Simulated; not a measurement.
## A series of single points on CoSi

System: CoSi (8 atoms in the cell).
Method: DFT PBE, scalar-relativistic, plane waves, PAW, no spin polarisation.

The 5 runs differ only in the geometry, by a strain of the cell at fixed fractional positions. Against run 3, the strain is εxx = −0.93 η and εyy = η. The structure derives from an entry of the Crystallography Open Database.

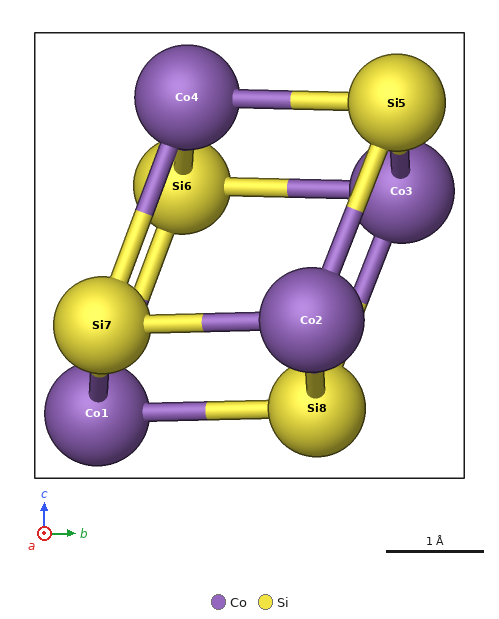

Figure 1. The structure of run 3 (ball-and-stick view of the cell of the calculation, set on other vectors, along the a axis; atoms are numbered from 1 in the order of the input).

### Input of run 3
```yaml
crystal:
  lattice:
    - [4.5970059001, 0.0, 0.0]
    - [0.0, 4.2646922205, 0.0]
    - [0.0, 0.0, 4.4308490603]
  atoms:
    - { symbol: Co, position: [0.1450189116, 0.1450189116, 0.1450189116] }
    - { symbol: Co, position: [0.3549810884, 0.8549810884, 0.6450189116] }
    - { symbol: Co, position: [0.6450189116, 0.3549810884, 0.8549810884] }
    - { symbol: Co, position: [0.8549810884, 0.6450189116, 0.3549810884] }
    - { symbol: Si, position: [0.8431597103, 0.8431597103, 0.8431597103] }
    - { symbol: Si, position: [0.6568402897, 0.1568402897, 0.3431597103] }
    - { symbol: Si, position: [0.3431597103, 0.6568402897, 0.1568402897] }
    - { symbol: Si, position: [0.1568402897, 0.3431597103, 0.6568402897] }
basis:
  ecutwfc: 420
kpoints:
  mp_grid: { grid: [10, 10, 10] }
hamiltonian:
  xc: pbe
scf:
  occupations: { method: gaussian, width: 0.15 }
output:
  forces: true
  stress: true
  eigenvalues: true
```

Command:
```bash
dft run input.yaml --threads 2 --pin off --max-ram 5120MiB --backend cpu --events-out ev --progress --plain --runs-dir out
```

Run 4 differs from it as follows:
```diff
-    - [4.5970059001, 0.0, 0.0]
-    - [0.0, 4.2646922205, 0.0]
+    - [4.0985353808, 0.0, 0.0]
+    - [0.0, 4.7631627398, 0.0]
```

### Results, with one run withheld

| run | strain parameter η (%) | free energy per atom, from the lowest run given (meV) | pressure (GPa) |
| --- | --- | --- | --- |
| 1 | −11.6883 | 337.29 | 20.26 |
| 2 | −7.7922 | 176.78 | 11.56 |
| 3 | 0.0000 | 0.00 | 1.31 |
| 4 | 11.6883 | ? | ? |
| 5 | 19.4805 | 416.22 | 24.62 |

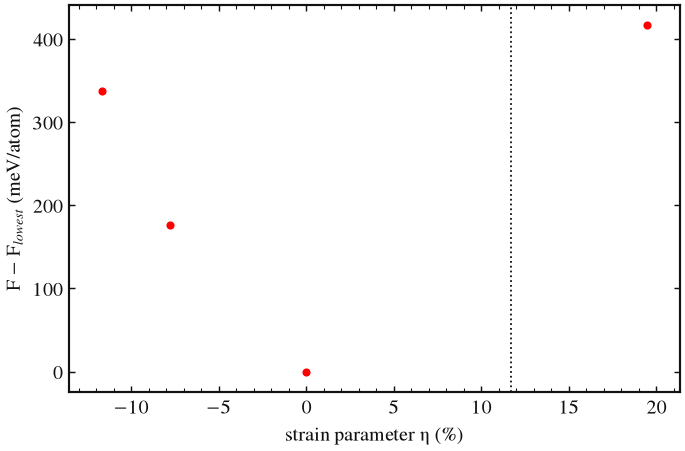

Figure 2. Free energy per atom of the runs given; the dotted line marks run 4.

Fit the runs given and predict run 4.

A quadratic polynomial in the coordinate, fitted to the 4 runs given, misses them by at most 0.54 meV per atom. With x = η − 0.0000, it reads F = 0.25074 − 10.032 x + 1.611 x² (meV per atom). At run 4 it gives 103.08 meV per atom, and the run itself gives 72.33. The fit has its minimum at η = 3.1136 %.

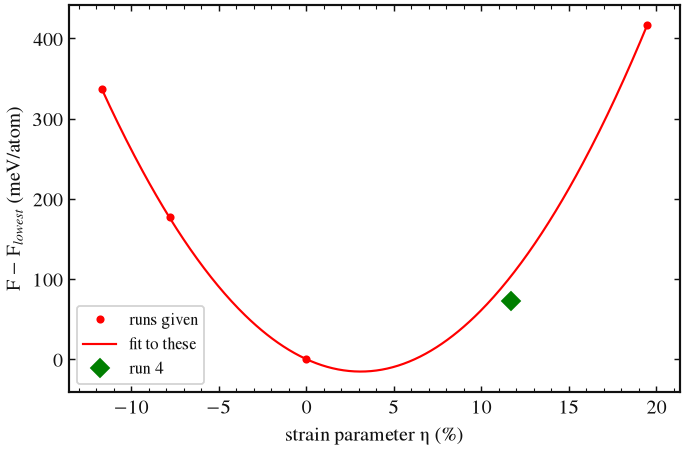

Figure 3. The fit and the withheld run.

### Output, shortened to warnings, some set-up lines, iterations and results (run 4)
```
Basis set: ecut = 420 eV, 1693 PW (Γ), exchange–correlation on 60×64×60 points (8 copies of the dense FFT grid, shifted against one another)
Symmetry: 4 space group operations
k-points: 216 of 1000 (time reversal used)
Initial density: superposition of atomic densities (neutral atoms: chi_scale 0, normalization atom), corrected by the library's trained network
[...]
SCF iter   1: F=—  HF=-23051.952702 eV  |F-HF|=—  |Δ(HF+E_count)|=         —  Δρ=7.35e-3  dr2=1.08e-2  ethr=1.77e-3  ⟨swp⟩=6.8  Hψ=42845  notcnv=0  defer=8
SCF iter   2: F=—  HF=-23051.949433 eV  |F-HF|=—  |Δ(HF+E_count)|=   3.27e-3  Δρ=3.53e-3  dr2=4.41e-3  ethr=1.29e-5  ⟨swp⟩=2.1  Hψ=17565  notcnv=0  defer=8
SCF iter   3: F=—  HF=-23051.948848 eV  |F-HF|=—  |Δ(HF+E_count)|=   5.85e-4  Δρ=9.57e-4  dr2=3.24e-4  ethr=5.25e-6  ⟨swp⟩=2.0  Hψ=13468  notcnv=0  defer=8
SCF iter   4: F=—  HF=-23051.948813 eV  |F-HF|=—  |Δ(HF+E_count)|=   3.44e-5  Δρ=2.99e-4  dr2=4.50e-5  ethr=3.86e-7  ⟨swp⟩=2.1  Hψ=14611  notcnv=0  defer=8
SCF iter   5: F=—  HF=-23051.949006 eV  |F-HF|=—  |Δ(HF+E_count)|=   1.93e-4  Δρ=7.51e-5  dr2=3.61e-6  ethr=5.35e-8  ⟨swp⟩=2.5  Hψ=18149  notcnv=0  defer=8
SCF iter   6: F=—  HF=-23051.949006 eV  |F-HF|=—  |Δ(HF+E_count)|=   7.65e-7  Δρ=1.26e-5  dr2=1.28e-7  ethr=4.30e-9  ⟨swp⟩=2.1  Hψ=14065  notcnv=0  defer=8
SCF iter   7: F=-23051.949005 eV  HF=-23051.949006 eV  |F-HF|=9.20e-8  |Δ(HF+E_count)|=   1.06e-9  Δρ=1.27e-5  dr2=9.51e-8  ethr=1.19e-10  ⟨swp⟩=8.8  Hψ=44726  notcnv=0
SCF 1 converged in 7 iterations: F = -23051.949005 eV  dr2 = 9.51e-8
SCF converged after 7 iterations
Free energy (F): -23051.949005 eV
Harris-Foulkes:  -23051.949006 eV  (|F-HF|=9.20e-8)
Internal energy: -23051.929436 eV  (E = F + TS)
E sigma→0 (E₀):  -23051.939221 eV
Entropy (-TS):   -0.019570 eV (-2.446 meV/atom)
Fermi energy:    16.796508 eV
--- Per-component energies (eV) ---
  E_band       = -941.428300
  E_kinetic    = 2015.047710
  E_local      = -14202.837663  (includes V_loc(G=0)·N_el)
  E_nonlocal   = 1922.608247
  E_hartree    = 6165.667753
  E_xc         = -870.998526
  E_vxc        = -1027.279427  (∫ρ·V_xc dr)
  E_paw        = -8119.713575  (= ΣΔE_a)
  E_vpaw       = -1980.348435  (= ΣTr[D̂ρ^β])
  E_aug_tail   = 0.000356  (compensation charges beyond the density's cutoff)
  E_ewald      = -9961.703737
  E_smearing   = -0.019570  (= −TS)
  E_closure    = -0.000000  (closes the sum)
  Σ components = -23051.949005   (vs F -23051.949005, Δ=0.00e0)
--- Forces (eV/Å), atoms counted from 1 ---
  atom   1  Co     0.16355181    -0.21226303    -0.12307802
  atom   2  Co    -0.16355181     0.21226303    -0.12307802
  atom   3  Co     0.16355181     0.21226303     0.12307802
  atom   4  Co    -0.16355181    -0.21226303     0.12307802
  atom   5  Si     0.23704022    -0.13158748     0.31473320
  atom   6  Si    -0.23704022     0.13158748     0.31473320
  atom   7  Si     0.23704022     0.13158748    -0.31473320
  atom   8  Si    -0.23704022    -0.13158748    -0.31473320
  max |Σ_I F_I| component: 5.55e-17 eV/Å
--- Stress (GPa, compression-positive) ---
       26.746516      -0.000000       0.000000
       -0.000000     -11.277009       0.000000
        0.000000       0.000000       1.674604
  P = ⅓ Tr σ = 5.7147 GPa (57.147 kbar)
```

Notes: The run has no spin polarisation, so a magnetic state may lie lower.

Timing: 5 timed runs behind this (PBE single point; inputs of 8 atoms) needed 33 to 39 s of wall time each (median 37 s), on 2 threads of Intel Xeon Platinum 8259CL (Skylake/Cascade Lake). The hosts were shared with other jobs. The program was a development build.
